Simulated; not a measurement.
Consider Sn.

```xyz
2
Lattice="-1.8724 1.8724 1.8724 1.8724 -1.8724 1.8724 3.7448 3.7448 0.0000" Properties=species:S:1:pos:R:3 pbc="T T T"
Sn    0.0000    0.0000    0.0000
Sn    1.8724    1.8724    1.8724
```

Space group Im-3m; a cell that goes back to a database of computed crystals (as listed there, or changed since), not necessarily the ambient phase.

All numbers below come from DFT PBEsol, scalar-relativistic, plane waves, PAW.

Q: Predict the valence pseudo-density and electron localisation function between the atoms.

A: Sn–Sn (3.24 Å): ρ at the midpoint is about 0.17 e/Å³; the ELF is about 0.35 at the midpoint.

Q: Metal or insulator at this level of theory?

A: It is metallic or semimetallic at this level of theory: no gap opens.

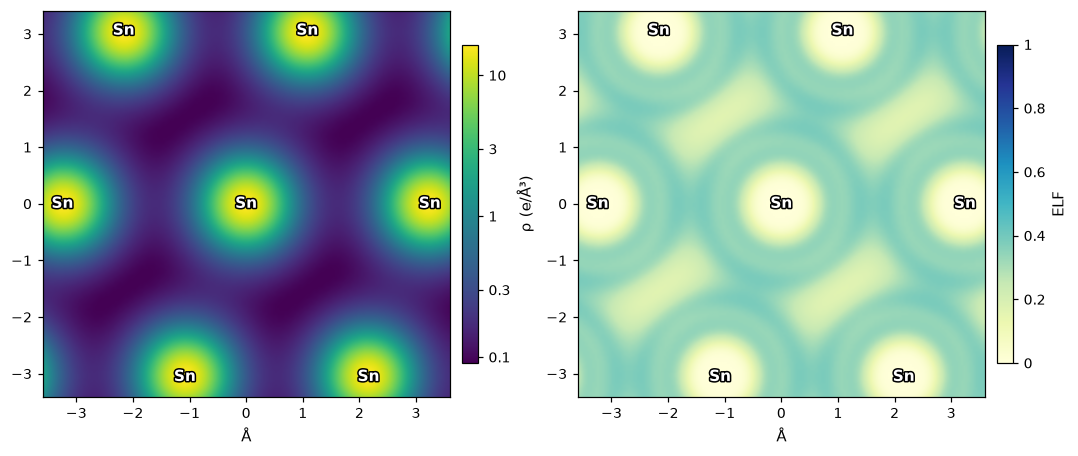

Computed valence pseudo-density and electron localisation function on the (101) plane of the calculation cell, in this order. 

The density is the valence pseudo-density of a PAW calculation; it isn't the true density close to the nuclei.

Timing: the PBEsol single point behind this (2 atoms in its input) took 10 s of wall time on one thread of Arm Neoverse V2, with a peak memory of 0.4 GiB. The host was shared with other jobs. The program was a development build.
